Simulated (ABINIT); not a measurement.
# TiSe2 (P-3m1) in ABINIT: further runs

One crystal, TiSe2, is run at these levels: PBE, PBEsol; tasks: single point.

The COD entry that gives the cell may itself be a prediction, so a difference from it is no test against experiment.

All numbers are computed with ABINIT 10.8.3 (patched build); they aren't measurements. Logs are shortened: lines on timing, memory, paths and dates and some standing lists are left out, and cuts for length are marked. The log counts tension as positive stress, the text compression.

### Step 1. The crystal as given

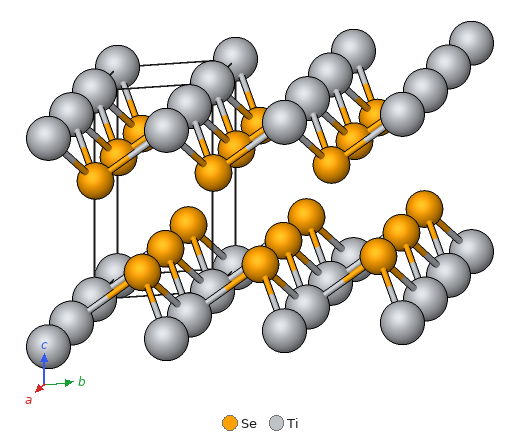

The structure, seen slightly off an axis (selenium orange, titanium light grey).

### Step 2. Single point, PBE

The input, run.abi:

```
# Pseudopotentials
pp_dirpath "./"
pseudos "Se.upf, Ti.upf"

# Structure
acell 3*1.0 Angstrom
rprim
     3.5360000000     0.0000000000     0.0000000000
    -1.7680000000     3.0622658278     0.0000000000
     0.0000000000     0.0000000000     6.0040000000
ntypat 2
znucl 34 22
natom 3
typat 1 1 2
xred
     0.6666666667     0.3333333333     0.7448000000
     0.3333333333     0.6666666667     0.2552000000
     0.0000000000     0.0000000000     0.0000000000

# Plane-wave basis
ecut 43.0

# k points
kptopt 1
ngkpt 7 7 4
nshiftk 1
shiftk 0.0 0.0 0.0

# Exchange and correlation
ixc 11

# Bands and occupations
nband 27
occopt 3
tsmear 0.05 eV

# SCF cycle
nstep 100
tolvrs 1.0e-10

# Output
iomode 3
prtwf 0
prtden 0
prteig 0
prtebands 0
enunit 2
```

Potentials or basis: PseudoDojo NC SR PBE v0.4.1 standard.

Started as:

```sh
$ mpirun --bind-to none -np 4 abinit run.abi > log 2>&1
```

run.abo:

```text
.Version 10.8.3 of ABINIT
 Symmetries : space group P-3 m 1 (#164); Bravais hP (primitive hexag.)
================================================================================
 Values of the parameters that define the memory need of the present run
     intxc =       0    ionmov =       0      iscf =       7    lmnmax =       6
     lnmax =       6     mgfft =      72  mpssoang =       3    mqgrid =    3350
     natom =       3  nloc_mem =       1    nspden =       1   nspinor =       1
    nsppol =       1      nsym =      12    n1xccc =    2501    ntypat =       2
    occopt =       3   xclevel =       2
       mpw =        5942          nfft =      115200          nkpt =          28
================================================================================
================================================================================

--------------------------------------------------------------------------------
------------- Echo of variables that govern the present computation ------------
--------------------------------------------------------------------------------
 -outvars: echo values of preprocessed input variables --------
            acell      1.8897261259E+00  1.8897261259E+00  1.8897261259E+00 Bohr
              amu      7.89600000E+01  4.78800000E+01
             ecut      4.30000000E+01 Hartree
           enunit           2
              ixc          11
         kptrlatt        7    0    0      0    7    0      0    0    4
          kptrlen      4.53836626E+01
            natom           3
            nband          27
            ngfft          40      40      72
             nkpt          28
            nstep         100
             nsym          12
           ntypat           2
           occopt           3
           prtden           0
        prtebands           0
           prteig           0
            prtwf           0
            rprim      3.5360000000E+00  0.0000000000E+00  0.0000000000E+00
                      -1.7680000000E+00  3.0622658278E+00  0.0000000000E+00
                       0.0000000000E+00  0.0000000000E+00  6.0040000000E+00
          spgroup         164
           tolvrs      1.00000000E-10
           tsmear      1.83746611E-03 Hartree
            typat      1  1  2
           xangst      1.7680000000E+00  1.0207552759E+00  4.4717792000E+00
                      -6.4524097579E-17  2.0415105519E+00  1.5322208000E+00
                       0.0000000000E+00  0.0000000000E+00  0.0000000000E+00
            xcart      3.3410357906E+00  1.9289479131E+00  8.4504379835E+00
                      -1.2193287295E-16  3.8578958262E+00  2.8954776764E+00
                       0.0000000000E+00  0.0000000000E+00  0.0000000000E+00
             xred      6.6666666667E-01  3.3333333333E-01  7.4480000000E-01
                       3.3333333333E-01  6.6666666667E-01  2.5520000000E-01
[... 128 lines left out ...]

 cartesian forces (hartree/bohr) at end:
    1     -0.00000000000000    -0.00000000000000    -0.00163568763596
    2      0.00000000000000     0.00000000000000     0.00163568763596
    3      0.00000000000000    -0.00000000000000    -0.00000000000000
 frms,max,avg= 7.7107055E-04 1.6356876E-03   0.000E+00  0.000E+00  0.000E+00 h/b

 cartesian forces (eV/Angstrom) at end:
    1     -0.00000000000000    -0.00000000000000    -0.08411044004343
    2      0.00000000000000     0.00000000000000     0.08411044004343
    3      0.00000000000000    -0.00000000000000    -0.00000000000000
 frms,max,avg= 3.9650042E-02 8.4110440E-02   0.000E+00  0.000E+00  0.000E+00 e/A
 length scales=  1.889726125908  1.889726125908  1.889726125908 bohr
              =  1.000000000000  1.000000000000  1.000000000000 angstroms
 Fermi (or HOMO) energy (hartree) =   0.20327   Average Vxc (hartree)=  -0.38803
 Eigenvalues (hartree) for nkpt=  28  k points:
 kpt#   1, nband= 27, wtk=  0.00510, kpt=  0.0000  0.0000  0.0000 (reduced coord)
  -1.91404   -1.53867   -1.53867   -1.53866   -1.53866   -1.53813   -1.53813   -1.53810
  -1.53810   -1.53778   -1.53777   -1.04070   -1.04027   -1.04027   -0.31087   -0.25835
   0.00611    0.11752    0.11752    0.20925    0.21962    0.21962    0.21980    0.21980
   0.22675    0.32469    0.32469
      occupation numbers for kpt#   1
   2.00000    2.00000    2.00000    2.00000    2.00000    2.00000    2.00000    2.00000
   2.00000    2.00000    2.00000    2.00000    2.00000    2.00000    2.00000    2.00000
   2.00000    2.00000    2.00000    0.07424    0.00027    0.00027    0.00025    0.00025
   0.00001    0.00000    0.00000
 prteigrs : prtvol=0 or 1, do not print more k-points.

 Fermi (or HOMO) energy (eV) =   5.53122   Average Vxc (eV)= -10.55881
 Eigenvalues (   eV  ) for nkpt=  28  k points:
 kpt#   1, nband= 27, wtk=  0.00510, kpt=  0.0000  0.0000  0.0000 (reduced coord)
 -52.08373  -41.86940  -41.86940  -41.86919  -41.86919  -41.85456  -41.85456  -41.85390
 -41.85390  -41.84519  -41.84473  -28.31897  -28.30720  -28.30720   -8.45918   -7.03018
   0.16619    3.19775    3.19775    5.69401    5.97607    5.97607    5.98102    5.98102
   6.17012    8.83514    8.83514
 prteigrs : prtvol=0 or 1, do not print more k-points.

--- !EnergyTerms
iteration_state     : {dtset: 1, }
comment             : Components of total free energy in Hartree
kinetic             :  1.80116075042929E+02
hartree             :  8.61398160280809E+01
xc                  : -5.71635260459979E+01
Ewald energy        : -1.69144150601064E+02
psp_core            :  7.39623979687647E+00
local_psp           : -2.43796861530337E+02
non_local_psp       : -1.05497651487832E+02
internal            : -3.01950058797345E+02
'-kT*entropy'       : -3.32406631717616E-04
total_energy        : -3.01950391203977E+02
total_energy_eV     : -8.21648872217647E+03
band_energy         : -4.06664983329308E+01
...

 Cartesian components of stress tensor (hartree/bohr^3)
  sigma(1 1)= -3.18631703E-05  sigma(3 2)=  0.00000000E+00
  sigma(2 2)= -3.18631705E-05  sigma(3 1)=  0.00000000E+00
  sigma(3 3)= -8.09228507E-05  sigma(2 1)=  0.00000000E+00

-Cartesian components of stress tensor (GPa)         [Pressure=  1.4186E+00 GPa]
- sigma(1 1)= -9.37446835E-01  sigma(3 2)=  0.00000000E+00
- sigma(2 2)= -9.37446841E-01  sigma(3 1)=  0.00000000E+00
- sigma(3 3)= -2.38083247E+00  sigma(2 1)=  0.00000000E+00

== END DATASET(S) ==============================================================
================================================================================

 -outvars: echo values of variables after computation  --------
            acell      1.8897261259E+00  1.8897261259E+00  1.8897261259E+00 Bohr
           etotal     -3.0195039120E+02
            fcart     -2.1491500576E-28 -1.2408123643E-28 -1.6356876360E-03
                       1.0745750288E-28  8.0652803677E-28  1.6356876360E-03
                       1.0745750288E-28 -6.8244680034E-28 -0.0000000000E+00
            rprim      3.5360000000E+00  0.0000000000E+00  0.0000000000E+00
                      -1.7680000000E+00  3.0622658278E+00  0.0000000000E+00
                       0.0000000000E+00  0.0000000000E+00  6.0040000000E+00
           strten     -3.1863170283E-05 -3.1863170483E-05 -8.0922850702E-05
                       0.0000000000E+00  0.0000000000E+00  0.0000000000E+00
           xangst      1.7680000000E+00  1.0207552759E+00  4.4717792000E+00
                      -6.4524097579E-17  2.0415105519E+00  1.5322208000E+00
                       0.0000000000E+00  0.0000000000E+00  0.0000000000E+00
             xred      6.6666666667E-01  3.3333333333E-01  7.4480000000E-01
                       3.3333333333E-01  6.6666666667E-01  2.5520000000E-01
                       0.0000000000E+00  0.0000000000E+00  0.0000000000E+00
 Calculation completed.
```

Wall time 52 s (4 MPI ranks of Arm Neoverse V1, shared host); peak memory 0.4 GiB.

Results:

| Quantity | Value |
| --- | --- |
| Free energy | -8216.4887 eV |
| Pressure | 1.4 GPa |
| Largest force | 0.084 eV/Å |
| Band gap on the k mesh | none (metal or under the smearing width) |
| Valence electrons inside the program's atomic spheres | Se 13.25; Ti 9.45 |

Forces on the atoms (eV/Å):
```
Se   0.000  0.000 -0.084
Se   0.000  0.000  0.084
Ti   0.000  0.000  0.000
```

Stress tensor (GPa, compression positive):
```
0.94 0.00 0.00
0.00 0.94 0.00
0.00 0.00 2.38
```

Levels at points of the mesh, in eV from the Fermi level:
| k point | band 19 | band 20 | band 21 | band 22 | band 23 | band 24 | band 25 | band 26 |
| --- | --- | --- | --- | --- | --- | --- | --- | --- |
| (0.00, 0.00, 0.00) | -2.33 | 0.16 | 0.44 | 0.44 | 0.45 | 0.45 | 0.64 | 3.30 |
| (0.00, 0.00, 0.50) | -2.28 | -2.28 | 0.23 | 0.23 | 0.44 | 0.44 | 1.22 | 3.63 |

Caveat: this functional lacks dispersion, which binds the layers, so pressure and spacing across them come out too large.

### Step 3. Single point, PBE

run.abi: that of step 2 with these lines changed.

```diff
@@ -5,7 +5,7 @@
 # Structure
-acell 3*1.0 Angstrom
+acell 3*1.0
 rprim
-     3.5360000000     0.0000000000     0.0000000000
-    -1.7680000000     3.0622658278     0.0000000000
-     0.0000000000     0.0000000000     6.0040000000
+     6.6820715767     0.0000000000     0.0000000000
+    -3.3410357883     5.7868437353     0.0000000000
+     0.0000000000     0.0000000000    11.3459156523
 ntypat 2
@@ -20,3 +20,3 @@
 # Plane-wave basis
-ecut 43.0
+ecut 1061.244064 eV
 
@@ -43,5 +43,9 @@
 prtwf 0
-prtden 0
 prteig 0
 prtebands 0
-enunit 2
+enunit 1
+prtden 1
+prtvha 1
+prtvclmb 1
+prtpot 1
+prtelf 1
```

Potentials or basis: PseudoDojo NC SR PBE v0.4.1 standard.

Started as:

```sh
$ mpirun --bind-to none -np 4 abinit run.abi > log 2>&1
```

Run time: 60 s. Hardware: 4 MPI ranks of Intel Xeon Platinum 8259CL at 2.50GHz (Skylake/Cascade Lake), shared host; peak memory 0.36 GiB.

Results (log left out):

```
Free energy                                           : -8216.4809 eV
Pressure                                              : 1.0 GPa
Largest force                                         : 0.084 eV/Å
Band gap on the k mesh                                : none (metal or under the smearing width)
Valence electrons inside the program's atomic spheres : Se 13.25; Ti 9.45
```

Forces in eV/Å, atoms in the order of the input:
```
Se   0.000  0.000 -0.084
Se   0.000  0.000  0.084
Ti   0.000  0.000  0.000
```

Stress tensor (GPa, compression positive):
```
0.48 0.00 0.00
0.00 0.48 0.00
0.00 0.00 1.92
```

Levels at points of the mesh, in eV from the Fermi level:
```csv
k point,band 19,band 20,band 21,band 22,band 23,band 24,band 25,band 26
"(0.00, 0.00, 0.00)",-2.33,0.16,0.44,0.44,0.45,0.45,0.64,3.30
"(0.00, 0.00, 0.50)",-2.28,-2.28,0.23,0.23,0.44,0.44,1.22,3.63
```

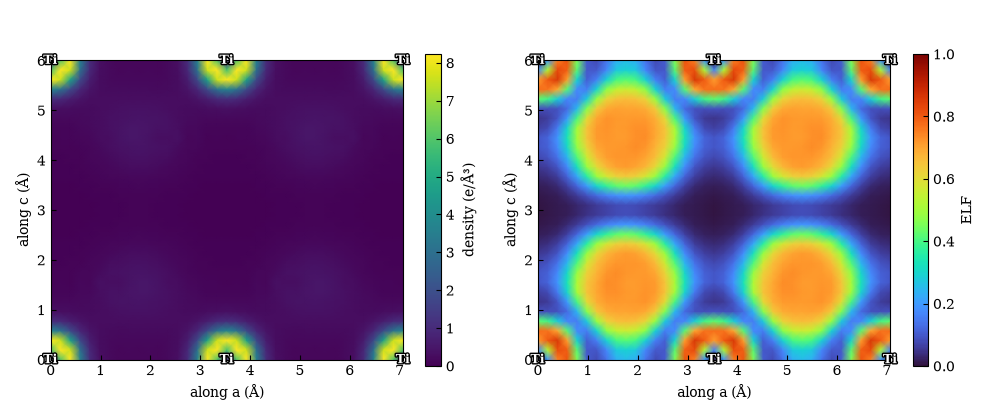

Density (left) and ELF (right) in the ac plane at y = 0.000 (fractional), which holds Ti. Only atoms in the plane are labelled. Both are smooth pseudo-fields of the valence electrons: close to the nuclei they are not physical.

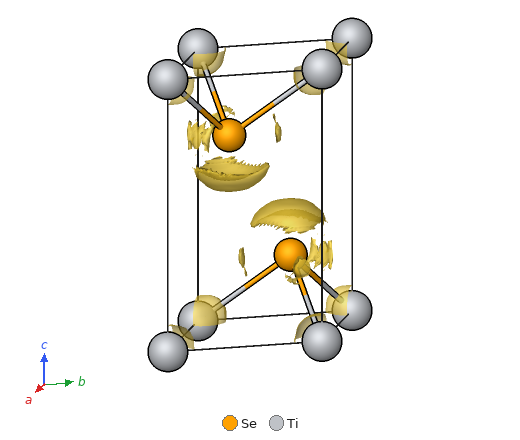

Surface of ELF = 0.78, just under the lower of the main maxima, in one cell; it is cut at the cell's faces.

ELF peaks at 0.84 beside Se, off the lines to its neighbours, 1.0 Å from Se.

Caveat: this functional lacks dispersion, which binds the layers, so pressure and spacing across them come out too large.

[end of part 1 of 2]
